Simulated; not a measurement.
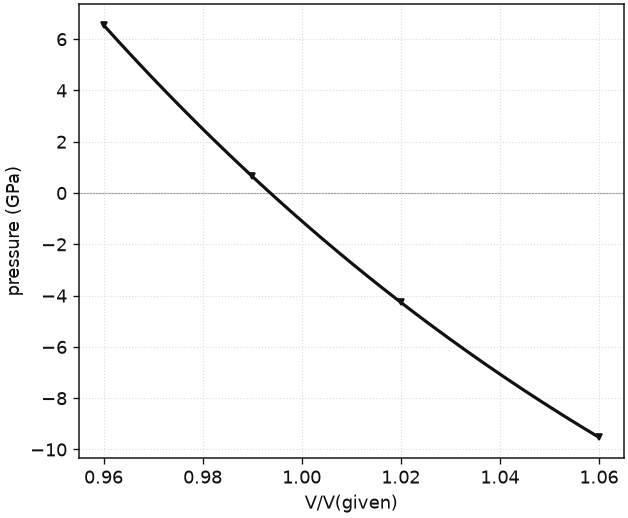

Computed with an electronic-structure code: periodic Kohn-Sham DFT of a crystal at fixed atoms, scaled to the stated factor times the given cell; pressure positive in compression. Level: PBEsol.

method frozen-core PAW; relativity scalar; k mesh 10×10×10; occupations Fermi–Dirac; smearing width 0.03 eV; wave cutoff 420 eV; PAW set soft_2.

Cell as given: a = 3.196 Å, b = 3.196 Å, c = 3.196 Å, α = 90.00°, β = 90.00°, γ = 90.00°; 2 atoms.

Pressure against V/V(given) for InRh, space group Pm-3m (No. 221).

V(given) is 16.32 Å³/atom.

The pressure falls from 6.5 GPa at V/V(given) 0.96 to −9.5 GPa at 1.06, and changes sign near 0.99.

Keep in mind: PAW files made with PBE.

Input of one of the runs behind the figure:
```
crystal:
  lattice:
    - [3.2171661798, 0.0, 0.0]
    - [0.0, 3.2171661798, 0.0]
    - [0.0, 0.0, 3.2171661798]
  atoms:
    - { symbol: In, position: [0.5, 0.5, 0.5] }
    - { symbol: Rh, position: [0.0, 0.0, 0.0] }
kpoints:
  mp_grid: { grid: [10, 10, 10] }
scf:
  occupations: { method: fermi_dirac, width: 0.03 }
hamiltonian:
  xc: pbesol
  pseudopotentials: { kind: paw }
output:
  forces: true
  stress: true
  eigenvalues: true
  efg: { contact_densities: true }
  write_density: true
  write_potential: true
  elf: true
  volumetric_format: npy
```

Run as:
```bash
dft run input.yaml --threads 1 --pin off --max-ram 3072MiB --backend cpu --events-out ev --progress --plain --runs-dir out
```

Time and hardware: 4 timed runs behind this (inputs of 2 atoms) took 4 to 4.8 s of wall time each, on one thread of Arm Neoverse V1. The hosts were shared, and the program was a development build.
